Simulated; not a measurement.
# TaN (P-62m): a series of runs

The runs below take TaN through relaxation of cell and atoms, with PBEsol+D3(BJ), PBEsol+D4.

Everything below comes from runs of the program. Logs are shortened: lines on timing, memory, paths and dates and some standing lists are left out, and cuts for length are marked.

**1. The structure**

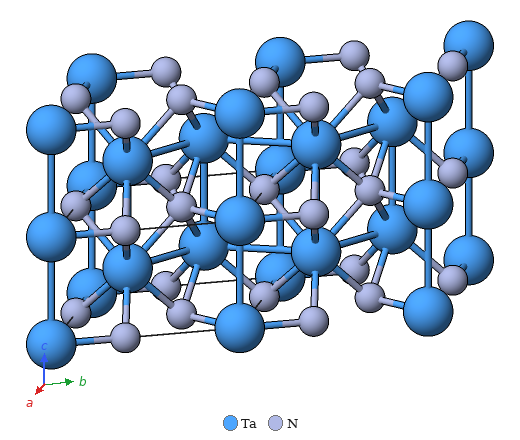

The structure, seen slightly off an axis (tantalum blue, nitrogen light blue).

**2. Relaxation of cell and atoms, PBEsol+D3(BJ)**

File input.yaml:

```yaml
crystal:
  lattice:
    - [5.196, 0.0, 0.0]
    - [-2.598, 4.4998679981, 0.0]
    - [0.0, 0.0, 2.911]
  atoms:
    - { symbol: Ta, position: [0.0, 0.0, 0.0] }
    - { symbol: Ta, position: [0.6666666667, 0.3333333333, 0.5] }
    - { symbol: Ta, position: [0.3333333333, 0.6666666667, 0.5] }
    - { symbol: "N", position: [0.0, 0.39285, 0.0] }
    - { symbol: "N", position: [0.60715, 0.60715, 0.0] }
    - { symbol: "N", position: [0.39285, 0.0, 0.0] }
hamiltonian:
  xc: pbesol
  pseudopotentials: { kind: paw }
  dispersion: d3bj
kpoints:
  mp_grid: { grid: [6, 6, 9] }
scf:
  occupations: { method: fermi_dirac, width: 0.05 }
output:
  forces: true
  stress: true
  eigenvalues: true
relax:
  f_tol: 0.01
  max_steps: 40
  cell: { stress_tol: 0.05 }
```

Potentials or basis: built-in PAW.

On the command line:

```console
dft run input.yaml --threads 2 --pin off --max-ram 5632MiB --backend cpu --events-out ev --progress --plain --runs-dir out
```

The program printed:

```text
Warning: RAYON_NUM_THREADS=2 ignored (pool sized by the plan → 2); use --threads N
Engine: dft, x86_64-unknown-linux-gnu
Pseudopotentials: kind: paw
Pseudopotential: Ta, paw, valence charge 13, recommended cutoff 420 eV (normal), Ta.paw
Pseudopotential: N, paw, valence charge 5, recommended cutoff 420 eV (normal), N.paw
Functional definition: PBEsol
  exchange = pbesol_x
  correlation = pbesol_c
Crystal: 6 atoms, lattice volume = 68.063 Å³
Basis set: ecut = 420 eV, 1287 PW (Γ), exchange–correlation on 72×72×40 points (8 copies of the dense FFT grid, shifted against one another)
Bands: 33, of which v1, the nominal top of the filled ones, is band 27 counted from 1 (26 counted from 0)
Symmetry: 12 space group operations
Space group: P-62m (ITA 189), of the structure as read, at distance tolerance 4.1e-5 Å
k-points: 35 of 324 (time reversal used)
Non-local potential: Ta, projectors of the file, l = 0: 3, l = 1: 2, l = 2: 2, l = 3: 1
Non-local potential: N, projectors of the file, l = 0: 2, l = 1: 2, l = 2: 1
PAW form: soft (Blöchl's): semilocal exchange-correlation on the pseudo side does not see the compensation charge
PAW frozen core: Ta, regenerated for the run's functional, and the local potential with it (the file was generated under x = pbe(κ = 0.804, μ = 0.2195149727645171), c = pbe(β = 0.06672455060314922))
PAW frozen core: N, regenerated for the run's functional, and the local potential with it (the file was generated under x = pbe(κ = 0.804, μ = 0.2195149727645171), c = pbe(β = 0.06672455060314922))
PAW one-centre angular grid: Ta, 590 points (default); XC on 64 Gauss nodes
PAW one-centre angular grid: N, 110 points (default); XC on 64 Gauss nodes
Initial density: superposition of atomic densities (neutral atoms: chi_scale 0, normalization atom), corrected by the library's trained network
Initial wavefunctions: pseudopotential atomic-orbital guess
Functional: x = pbesol(κ = 0.804, μ = 0.12345679012345678), c = pbesol(β = 0.046)
SCF iter   1: F=—  HF=-30565.607988 eV  |F-HF|=—  |Δ(HF+E_count)|=         —  Δρ=1.19e-2  dr2=8.80e-2  ethr=1.77e-3  ⟨swp⟩=6.0  Hψ=4801  notcnv=0
preconditioner: auto → Kerker (q_TF=auto, 2.625 Å⁻¹)  [metal: Δε(μ)=0.002 eV  Ē_g=9.475 eV  σ=0.050 eV  W_gap=0.01  n_scr=26 (ndim 8)  ℏωp=24.7 eV  f_vac=0.000  D(μ)=0.89/eV (n_scr^D=6)]
SCF iter   2: F=—  HF=-30565.591941 eV  |F-HF|=—  |Δ(HF+E_count)|=   1.60e-2  Δρ=4.81e-3  dr2=1.26e-2  ethr=1.63e-4  ⟨swp⟩=2.1  Hψ=1895  notcnv=0  defer=16
SCF iter   3: F=—  HF=-30565.590160 eV  |F-HF|=—  |Δ(HF+E_count)|=   1.78e-3  Δρ=2.18e-3  dr2=2.93e-3  ethr=2.34e-5  ⟨swp⟩=1.5  Hψ=1328  notcnv=0  defer=16
SCF iter   4: F=—  HF=-30565.589506 eV  |F-HF|=—  |Δ(HF+E_count)|=   6.54e-4  Δρ=3.96e-4  dr2=7.80e-5  ethr=5.43e-6  ⟨swp⟩=2.0  Hψ=1581  notcnv=0  defer=16
SCF iter   5: F=—  HF=-30565.589542 eV  |F-HF|=—  |Δ(HF+E_count)|=   3.61e-5  Δρ=7.70e-5  dr2=3.67e-6  ethr=1.44e-7  ⟨swp⟩=2.1  Hψ=1628  notcnv=0  defer=16
SCF iter   6: F=—  HF=-30565.589542 eV  |F-HF|=—  |Δ(HF+E_count)|=   3.11e-7  Δρ=1.81e-5  dr2=2.14e-7  ethr=6.80e-9  ⟨swp⟩=2.4  Hψ=1781  notcnv=0  defer=16
SCF iter   7: F=-30565.589542 eV  HF=-30565.589542 eV  |F-HF|=2.04e-9  |Δ(HF+E_count)|=   1.57e-8  Δρ=3.13e-6  dr2=5.61e-9  ethr=1.85e-10  ⟨swp⟩=6.9  Hψ=4485  notcnv=0
SCF 1 converged in 7 iterations: F = -30565.589542 eV  dr2 = 5.61e-9
relax step   1: F+E_penalty+E_count = -30565.58954167 eV  Δ(F+E_penalty+E_count) = +0.000e0 eV  max|allowed force component| = 1.618e-2 eV/Å  Δτ_max = 0.0000 Å  P = -9.999 GPa  Ω = 68.063 Å³  (7 SCF iters, dr2 threshold 1.00e-7 eV, accepted)
Crystal: 6 atoms, lattice volume = 65.133 Å³
Initial density: handed on by an earlier stage of this run
Initial wavefunctions: those handed on with the density
iter 1 solved again at ethr=5.99e-5 eV; its pass at ethr=3.10e-3 eV (dr2=3.23e-2 eV) is discarded
SCF iter   1: F=—  HF=-30565.659711 eV  |F-HF|=—  |Δ(HF+E_count)|=         —  Δρ=7.73e-3  dr2=3.48e-2  ethr=5.99e-5  ⟨swp⟩=1.0  Hψ=6287  notcnv=0
preconditioner: auto → Kerker (q_TF=auto, 2.644 Å⁻¹)  [metal: Δε(μ)=0.012 eV  Ē_g=9.883 eV  σ=0.050 eV  W_gap=0.06  n_scr=26 (ndim 8)  ℏωp=25.2 eV  f_vac=0.000  D(μ)=0.88/eV (n_scr^D=6)]
SCF iter   2: F=—  HF=-30565.651485 eV  |F-HF|=—  |Δ(HF+E_count)|=   8.23e-3  Δρ=2.12e-3  dr2=2.71e-3  ethr=5.99e-5  ⟨swp⟩=2.0  Hψ=1856  notcnv=0
SCF iter   3: F=—  HF=-30565.651041 eV  |F-HF|=—  |Δ(HF+E_count)|=   4.45e-4  Δρ=1.02e-3  dr2=6.55e-4  ethr=5.02e-6  ⟨swp⟩=2.3  Hψ=1689  notcnv=0
SCF iter   4: F=—  HF=-30565.650873 eV  |F-HF|=—  |Δ(HF+E_count)|=   1.67e-4  Δρ=1.54e-4  dr2=1.37e-5  ethr=1.21e-6  ⟨swp⟩=2.9  Hψ=2120  notcnv=0
SCF iter   5: F=—  HF=-30565.650935 eV  |F-HF|=—  |Δ(HF+E_count)|=   6.20e-5  Δρ=3.28e-5  dr2=8.64e-7  ethr=2.53e-8  ⟨swp⟩=2.9  Hψ=1671  notcnv=0
[... 49 lines left out ...]
relax step   7: F+E_penalty+E_count = -30565.65690147 eV  Δ(F+E_penalty+E_count) = -8.121e-5 eV  max|allowed force component| = 2.929e-5 eV/Å  Δτ_max = 0.0001 Å  P = -0.001 GPa  Ω = 65.985 Å³  energy of the carried Pulay correction = +7.142e-5 eV  (3 SCF iters, dr2 threshold 4.06e-8 eV, accepted)
iter 1 solved again at ethr=3.90e-8 eV; its pass at ethr=3.10e-3 eV (dr2=2.11e-5 eV) is discarded
SCF iter   1: F=—  HF=-30565.656763 eV  |F-HF|=—  |Δ(HF+E_count)|=         —  Δρ=9.41e-6  dr2=4.46e-8  ethr=3.90e-8  ⟨swp⟩=3.4  Hψ=8017  notcnv=0
preconditioner: auto → Kerker (q_TF=auto, 2.639 Å⁻¹)  [metal: Δε(μ)=0.010 eV  Ē_g=9.752 eV  σ=0.050 eV  W_gap=0.05  n_scr=26 (ndim 8)  ℏωp=25.0 eV  f_vac=0.000  D(μ)=0.88/eV (n_scr^D=6)]
SCF iter   2: F=—  HF=-30565.656823 eV  |F-HF|=—  |Δ(HF+E_count)|=   6.03e-5  Δρ=5.66e-6  dr2=1.58e-8  ethr=8.25e-11  ⟨swp⟩=2.0  Hψ=2081  notcnv=0
SCF iter   3: F=—  HF=-30565.656823 eV  |F-HF|=—  |Δ(HF+E_count)|=   2.53e-9  Δρ=1.15e-6  dr2=9.19e-10  ethr=2.92e-11  ⟨swp⟩=2.9  Hψ=2033  notcnv=0
SCF iter   4: F=—  HF=-30565.656823 eV  |F-HF|=—  |Δ(HF+E_count)|=  1.75e-10  Δρ=4.59e-7  dr2=8.60e-11  ethr=1.70e-12  ⟨swp⟩=2.0  Hψ=1529  notcnv=0
SCF iter   5: F=-30565.656823 eV  HF=-30565.656823 eV  |F-HF|=1.09e-11  |Δ(HF+E_count)|=  3.64e-12  Δρ=1.66e-7  dr2=1.93e-11  ethr=1.00e-12  ⟨swp⟩=4.7  Hψ=3997  notcnv=0
SCF 8 converged in 5 iterations: F = -30565.656823 eV  dr2 = 1.93e-11
relax step   8: F+E_penalty+E_count = -30565.65682293 eV  Δ(F+E_penalty+E_count) = +7.854e-5 eV  max|allowed force component| = 2.227e-5 eV/Å  Δτ_max = 0.0000 Å  P = -0.002 GPa  Ω = 65.985 Å³  stress off target by 2.60e-3 GPa  SCF on the basis re-selected at this cell (its energy is not comparable with the rows above)  (5 SCF iters)
basis re-selected at this cell: Δ(F+E_penalty+E_count) = +7.854e-5 eV, ΔP = -0.001 GPa vs the last step (what re-selecting the basis moved, of the pressure what is left beyond the Pulay correction that the steps carried, after the strain that the cell walked since its last selection, with what the two solves' SCF thresholds leave and, on support functions, any second-order correction that the steps lacked; it is no measure of the basis error at this ecutwfc). This SCF's stress stands 2.60e-3 GPa from its target on what of the cell is left free (relax.cell.stress_tol is 5.00e-2 GPa) and its largest allowed force component is 2.23e-5 eV/Å (relax.f_tol is 1.00e-2 eV/Å): within both
SCF converged after 5 iterations
Free energy (F): -30565.656823 eV
Harris-Foulkes:  -30565.656823 eV  (|F-HF|=1.09e-11)
Internal energy: -30565.650302 eV  (E = F + TS)
E sigma→0 (E₀):  -30565.653562 eV
Entropy (-TS):   -0.006521 eV (-1.087 meV/atom)
Fermi energy:    20.237814 eV
--- Per-component energies (eV) ---
  E_band       = -191.118938
  E_kinetic    = 1503.350556
  E_local      = -1975.245451  (includes V_loc(G=0)·N_el)
  E_nonlocal   = 190.001038
  E_hartree    = 671.769697
  E_xc         = -834.692144
  E_vxc        = -846.270048  (∫ρ·V_xc dr)
  E_paw        = -25187.490467  (= ΣΔE_a)
  E_vpaw       = -406.495275  (= ΣTr[D̂ρ^β])
  E_aug_tail   = 0.000778  (compensation charges beyond the density's cutoff)
  E_ewald      = -4931.367868
  E_disp       = -2.701676  (pairwise vdW)
  E_core_change = 0.725236  (= ΣΔE_core)
  E_smearing   = -0.006521  (= −TS)
  E_closure    = -0.000000  (closes the sum)
  Σ components = -30565.656823   (vs F -30565.656823, Δ=0.00e0)
--- Forces (eV/Å), atoms counted from 1 ---
  atom   1  Ta    -0.00000000    -0.00000000     0.00000000
  atom   2  Ta    -0.00000000    -0.00000000     0.00000000
  atom   3  Ta     0.00000000     0.00000000     0.00000000
  atom   4  N     -0.00001113     0.00001929     0.00000000
  atom   5  N     -0.00001113    -0.00001929     0.00000000
  atom   6  N      0.00002227     0.00000000     0.00000000
  max |Σ_I F_I| component: 3.89e-16 eV/Å
--- Stress (GPa, compression-positive) ---
       -0.002598      -0.000000       0.000000
       -0.000000      -0.002598       0.000000
        0.000000       0.000000      -0.001388
  P = ⅓ Tr σ = -0.0022 GPa (-0.022 kbar)
--- Band table (eV; the first three rows and the last of 35) ---
  k-point 0: bands = ["-48.9815", "-48.9290", "-48.3551", "-15.8778", "-15.8778", "-15.4942", "-15.4942", "-15.2872", "-15.1628", "-15.0443", "-15.0443", "-14.3658", "1.7012", "4.5995", "4.5995", "10.5961", "13.5140", "13.5140", "13.6049", "14.3197", "14.3197", "15.1185", "15.1185", "15.9195", "16.8808", "18.2809", "19.2935", "19.2935", "20.8497", "20.8497", "22.1700", "22.2665", "22.2665"]
  k-point 1: bands = ["-48.9753", "-48.9230", "-48.3498", "-15.8578", "-15.8578", "-15.4728", "-15.4728", "-15.4087", "-15.2707", "-15.0435", "-15.0435", "-14.4575", "1.9525", "4.5219", "4.5219", "11.0299", "13.2760", "13.2760", "13.8067", "14.2398", "14.2398", "15.0470", "15.0470", "15.2759", "17.3271", "18.7864", "18.7864", "18.8779", "21.4956", "21.4956", "22.3079", "22.3079", "22.3791"]
  k-point 2: bands = ["-48.9595", "-48.9079", "-48.3364", "-15.8067", "-15.8067", "-15.7057", "-15.5360", "-15.4156", "-15.4156", "-15.0444", "-15.0444", "-14.6839", "2.6159", "4.3174", "4.3174", "12.1844", "12.7442", "12.7442", "13.4176", "14.0307", "14.0307", "14.8661", "14.8661", "14.9000", "18.3097", "18.3097", "18.6334", "20.2393", "21.7275", "21.7275", "22.4651", "22.4651", "22.9841"]
  k-point 34: bands = ["-48.9046", "-48.9046", "-48.3112", "-16.1372", "-16.1372", "-15.7838", "-15.4992", "-15.4992", "-15.2280", "-15.0605", "-15.0508", "-15.0508", "3.5632", "4.2906", "4.2906", "11.8914", "11.8914", "12.8018", "12.8298", "12.8298", "13.5164", "13.5912", "16.0546", "16.0546", "17.7037", "17.7037", "18.5087", "22.6031", "22.6031", "22.8815", "23.1856", "23.1856", "24.1527"]
--- Relaxed structure (6 steps of the walk, 6 accepted, 2 SCFs on fresh bases) ---
  F+E_penalty+E_count = -30565.65682293 eV   max|allowed force component| = 2.227e-5 eV/Å   (the final SCF, on the basis selected at the relaxed cell)
  cell:  # Å, volume = 65.9854 Å³
    - [5.144742856517207, 2.0424809189777883e-35, 0.0]
    - [-2.5723714282586037, 4.4554780096824205, 0.0]
    - [0.0, 0.0, 2.8786573572627256]
  atoms:
    - { symbol: Ta, position: [-8.281049134796458e-21, 3.2125451174645854e-20, 0.0] }
    - { symbol: Ta, position: [0.6666666666666665, 0.3333333333333333, 0.49999999999999994] }
    - { symbol: Ta, position: [0.3333333333333333, 0.6666666666666666, 0.49999999999999994] }
    - { symbol: N, position: [2.7755575615628914e-17, 0.39416430018044707, 0.0] }
    - { symbol: N, position: [0.6058356998195529, 0.6058356998195528, 0.0] }
    - { symbol: N, position: [0.394164300180447, 3.2125451174645884e-20, 0.0] }
```

Run time: 26 s. Hardware: 2 threads of Intel Xeon at 2.70GHz, shared host; peak memory 0.4 GiB.

What came out:

```yaml
Free_energy: -30565.6568 eV
Relaxed_volume: 11.00 Å³/atom
Relaxed_cell: a = 5.145 Å, b = 5.145 Å, c = 2.879 Å, α = 90.00°, β = 90.00°, γ = 120.00°
Space_group_after_relaxing: P-62m (No. 189)
Energy_gained_by_relaxing: 11.2 meV/atom
Ionic_steps: 8
Pressure_after_relaxing: 0.0 GPa
Band_gap_on_the_k_mesh: none (metal or under the smearing width)
```

Step by step:
```csv
step,energy change (eV),largest force (eV/Å),volume (Å³)
1,0.0000,0.0162,68.06
2,-0.0614,0.0581,65.13
3,-0.0720,0.0093,66.04
4,-0.0723,0.0269,66.00
5,-0.0723,0.0012,66.01
6,-0.0673,0.0011,66.01
7,-0.0674,0.0000,65.99
8,-0.0673,0.0000,65.99
```

Final structure:
```cif
data_structure
_symmetry_space_group_name_H-M 'P 1'
_symmetry_Int_Tables_number 1
_cell_length_a 5.1447
_cell_length_b 5.1447
_cell_length_c 2.8787
_cell_angle_alpha 90.000
_cell_angle_beta 90.000
_cell_angle_gamma 120.000
_cell_volume 65.99
loop_
_atom_site_label
_atom_site_type_symbol
_atom_site_fract_x
_atom_site_fract_y
_atom_site_fract_z
_atom_site_occupancy
Ta1 Ta 0.00000 0.00000 0.00000 1
Ta2 Ta 0.66667 0.33333 0.50000 1
Ta3 Ta 0.33333 0.66667 0.50000 1
N1 N 0.00000 0.39416 0.00000 1
N2 N 0.60584 0.60584 0.00000 1
N3 N 0.39416 0.00000 0.00000 1
```

Levels at points of the mesh, in eV from the Fermi level:
```tsv
k point	band 25	band 26	band 27	band 28	band 29	band 30
(0.00, 0.00, 0.00)	-3.36	-1.96	-0.94	-0.94	0.61	0.61
(0.00, -0.50, 0.00)	-3.96	-2.89	-2.70	1.30	1.89	1.98
```

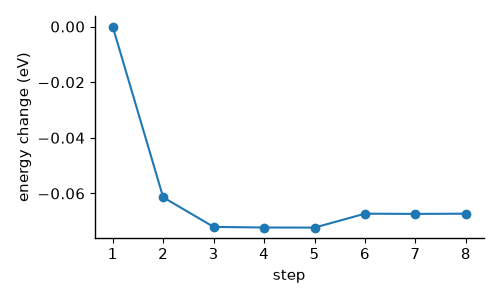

Energy along the run.

Caveat: the plane-wave basis is chosen anew once the cell has moved, so the energies of steps on either side of that aren't comparable; the pressure holds a Pulay correction of +0.5 GPa for the finite cutoff. Zero-point motion and thermal expansion aren't in these numbers.

**3. Relaxation of cell and atoms, PBEsol+D4**

input.yaml: that of step 2 with these lines changed.

```diff
@@ -15,3 +15,3 @@
   pseudopotentials: { kind: paw }
-  dispersion: d3bj
+  dispersion: d4
 kpoints:
@@ -24,2 +24,6 @@
   eigenvalues: true
+  write_density: true
+  write_potential: true
+  elf: true
+  volumetric_format: npy
 relax:
```

Potentials or basis: built-in PAW.

On the command line:

```console
dft run input.yaml --threads 2 --pin off --max-ram 5632MiB --backend cpu --events-out ev --progress --plain --runs-dir out
```

Run time: 31 s. Hardware: 2 threads of Intel Xeon at 2.70GHz, shared host; peak memory 0.4 GiB.

It converged, with:

| Item | Value |
| --- | --- |
| Free energy | -30564.0381 eV |
| Relaxed volume | 11.12 Å³/atom |
| Relaxed cell | a = 5.167 Å, b = 5.167 Å, c = 2.887 Å, α = 90.00°, β = 90.00°, γ = 120.00° |
| Space group after relaxing | P-62m (No. 189) |
| Energy gained by relaxing | 4.6 meV/atom |
| Ionic steps | 8 |
| Pressure after relaxing | 0.0 GPa |
| Band gap on the k mesh | none (metal or under the smearing width) |

The path:
```
step  energy change (eV)  largest force (eV/Å)  volume (Å³)
   1              0.0000                0.0109        68.06
   2             -0.0266                0.0574        66.21
   3             -0.0308                0.0014        66.73
   4             -0.0310                0.0029        66.75
   5             -0.0310                0.0043        66.75
   6             -0.0277                0.0042        66.75
   7             -0.0278                0.0001        66.74
   8             -0.0278                0.0001        66.74
```

Final structure:
```yaml
crystal:
  lattice:
    - [5.16652, 0.00000, 0.00000]
    - [-2.58326, 4.47434, 0.00000]
    - [0.00000, 0.00000, 2.88688]
  atoms:
    - { symbol: Ta, position: [0.00000, 0.00000, 0.00000] }
    - { symbol: Ta, position: [0.66667, 0.33333, 0.50000] }
    - { symbol: Ta, position: [0.33333, 0.66667, 0.50000] }
    - { symbol: N, position: [0.00000, 0.39359, 0.00000] }
    - { symbol: N, position: [0.60641, 0.60641, 0.00000] }
    - { symbol: N, position: [0.39359, 0.00000, 0.00000] }
```

Levels at points of the mesh, in eV from the Fermi level:
```tsv
k point	band 23	band 24	band 25	band 26	band 27	band 28	band 29	band 30	band 31	band 32
(0.00, 0.00, 0.00)	-5.09	-4.28	-3.33	-1.95	-0.93	-0.93	0.62	0.62	1.87	2.00
(0.00, -0.50, 0.00)	-4.65	-3.96	-3.92	-2.88	-2.68	1.28	1.87	1.96	2.50	2.52
```

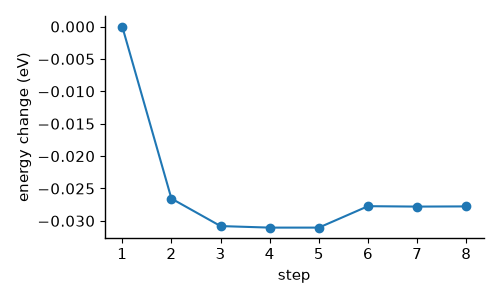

Energy along the run.

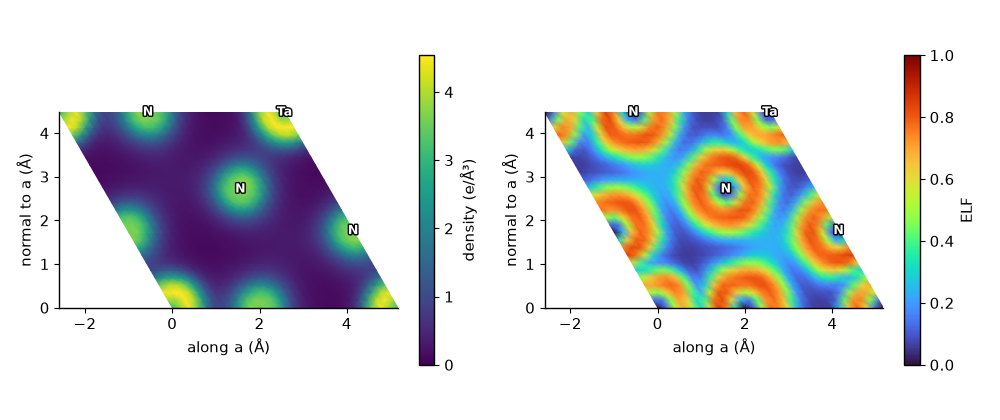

Density (left) and ELF (right) in the ab plane at z = 0.000 (fractional), which holds Ta and N. Only atoms in the plane are labelled. Both are smooth PAW fields of the valence electrons: close to the nuclei they are not physical.

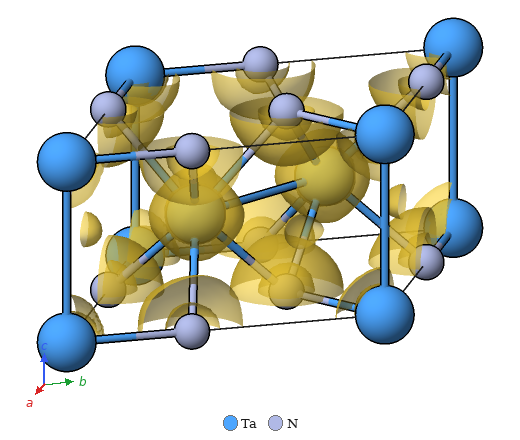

Surface of ELF = 0.68, just under the lower of the main maxima, in one cell; it is cut at the cell's faces.

Maxima of ELF: 0.85 in the shell around N, 0.6 Å from N; 0.74 between the atoms, 1.9 Å from Ta.

Caveat: the plane-wave basis is chosen anew once the cell has moved, so the energies of steps on either side of that aren't comparable; the pressure holds a Pulay correction of +0.5 GPa for the finite cutoff. Spin-orbit coupling is left out, which matters for the levels of Ta.
